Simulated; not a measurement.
TiAl$_{3}$

Input

```
crystal:
  lattice:
    - [-1.8982801649, 1.8982801649, 4.2519386083]
    - [1.8982801649, -1.8982801649, 4.2519386083]
    - [1.8982801649, 1.8982801649, -4.2519386083]
  atoms:
    - { symbol: Ti, position: [0.0, 0.0, 0.0] }
    - { symbol: Al, position: [0.25, 0.75, 0.5] }
    - { symbol: Al, position: [0.75, 0.25, 0.5] }
    - { symbol: Al, position: [0.5, 0.5, 0.0] }
hamiltonian:
  xc: lda
  pseudopotentials: { kind: paw }
kpoints:
  mp_grid: { grid: [10, 10, 10] }
scf:
  occupations: { method: fermi_dirac, width: 0.05 }
output:
  forces: true
  stress: true
  eigenvalues: true
  write_density: true
  write_potential: true
  elf: true
  volumetric_format: npy
```

Run with:

```sh
dft run input.yaml --threads 2 --pin off --max-ram 5632MiB --backend cpu --events-out ev --progress --plain --runs-dir out
```

Below, planes, directions and counts refer to the conventional cell (a = 3.80 Å, b = 3.80 Å, c = 8.50 Å, α = 90.00°, β = 90.00°, γ = 90.00°).

Space group I4/mmm; a structure from a database of computed crystals, not necessarily the ambient phase.

Theory: Kohn-Sham DFT of a periodic cell, LDA, built-in PAW.

In a PAW calculation such maps are meaningful between the atoms, not at the nuclei.

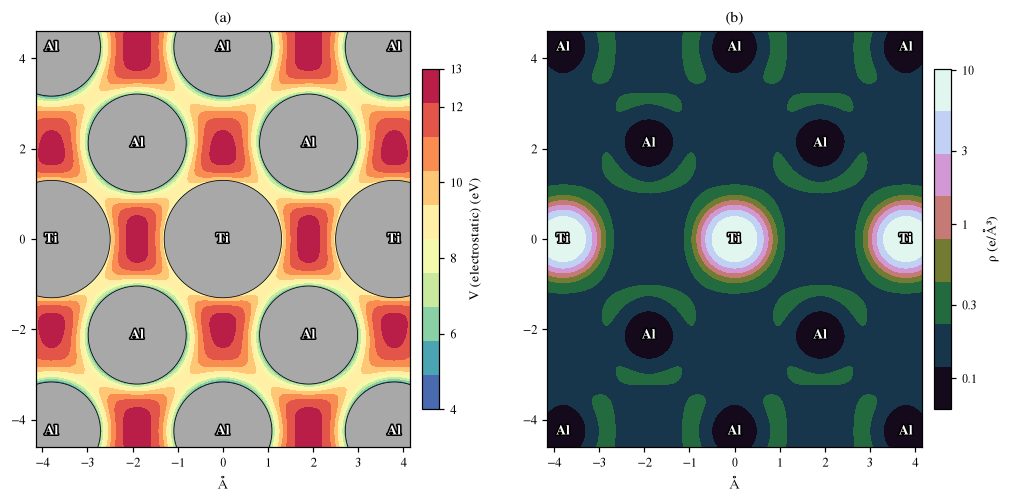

Figure 1. (a) electrostatic potential energy of an electron; (b) valence charge density (pseudo) on the (100) plane of the conventional cell. Grey discs cover the atomic cores in the potential map.

**Interpret the plot.**

Atoms in the plane: Ti and Al. Ti–Al (2.85 Å): ρ at the midpoint is about 0.21 e/Å³. Al–Al (2.85 Å): ρ at the midpoint is about 0.21 e/Å³. Between the atoms the lowest density in this plane is 0.13 e/Å³. Outside the cores the potential energy rises away from the atoms and is highest about 1.9 Å from the nearest atoms; its zero is arbitrary.

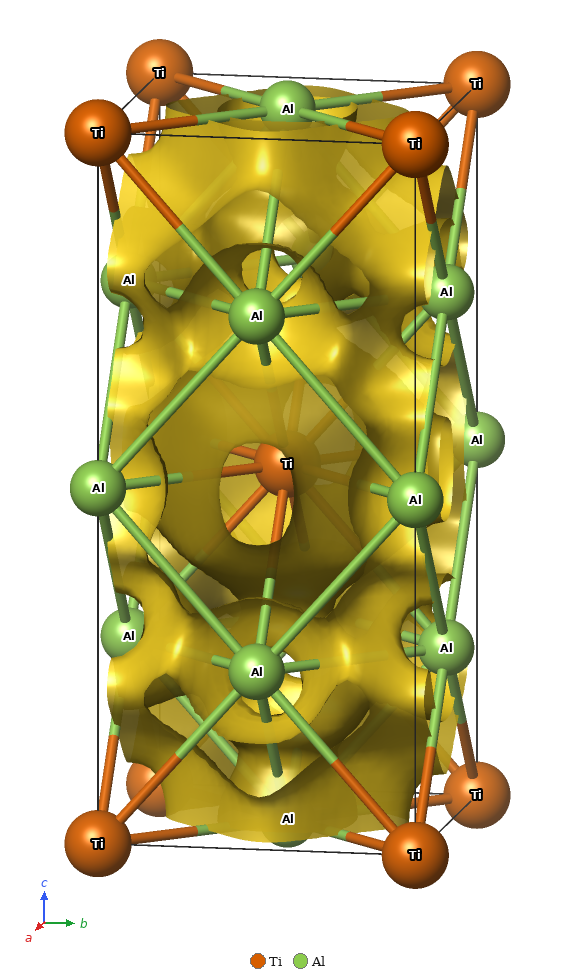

Figure 2. Isosurface of the ELF at 0.55 (yellow), seen slightly off an axis. Only the valence region is drawn (cores and ρ < 0.01 e/Å³ removed). Sticks mark near contacts.

**What do the ELF domains correspond to?**

At this value the surface marks out one network that runs through the whole crystal, counted in one cell of 8 atoms. Regions shared between cells count once. Profiles from the grid: Ti–Al (2.68 Å): the ELF is about 0.35 at the midpoint. Al–Al (2.68 Å): the ELF peaks at about 0.70 between the atoms.

**Does the calculation give a band gap?**

It has no gap at the Fermi level in this calculation.
